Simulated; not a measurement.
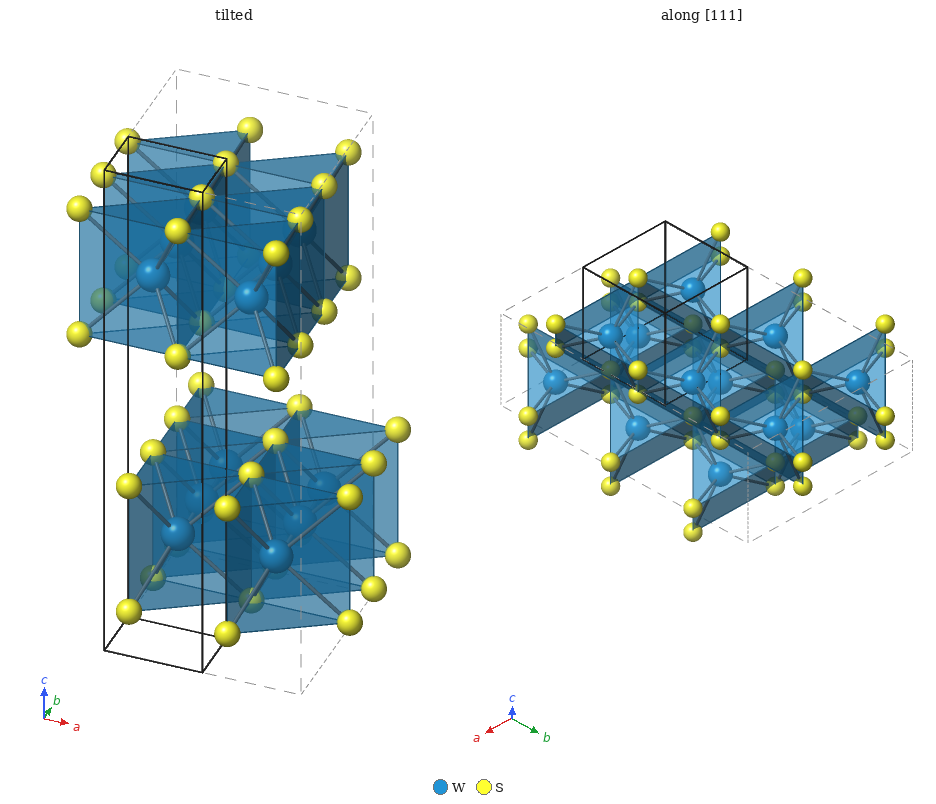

A polyhedral rendering, viewed slightly off an axis and along [111]. Solid lines give the unit cell, repeated here 2×3×1 times. Some atoms of the next cells are drawn as well. Cell: a = 3.130 Å, b = 3.130 Å, c = 12.015 Å, α = 90.00°, β = 90.00°, γ = 120.00°.

The structure is one of WS2. Within 0.01 Å the space group is P6_3/mmc (No. 194), primitive hexagonal: 2H molybdenite (MoS₂) type. Cell content 2 W, 4 S; Z = 2. The polyhedra are WS6 trigonal prisms; they share edges. The coordination shell of W holds six S in a trigonal prismatic arrangement at about 2.4 Å. The neighbours of S are three W in a trigonal pyramidal arrangement at about 2.4 Å. Some metal-metal contacts may not be counted. The contacts within bonding distance build WS2 layers parallel to (001).

The structure comes from a structure listed in the Materials Project. It was relaxed at fixed volume with DFT PBEsol+D3(BJ), scalar-relativistic, plane waves, PAW.

Run time: the PBEsol+D3(BJ) fixed-volume relaxation behind this (6 atoms in its input) took 31 s on one thread of Intel Xeon 6975P-C (Granite Rapids), with a peak memory of 0.55 GiB. The host was shared, so the time is rough. The program was a development build.
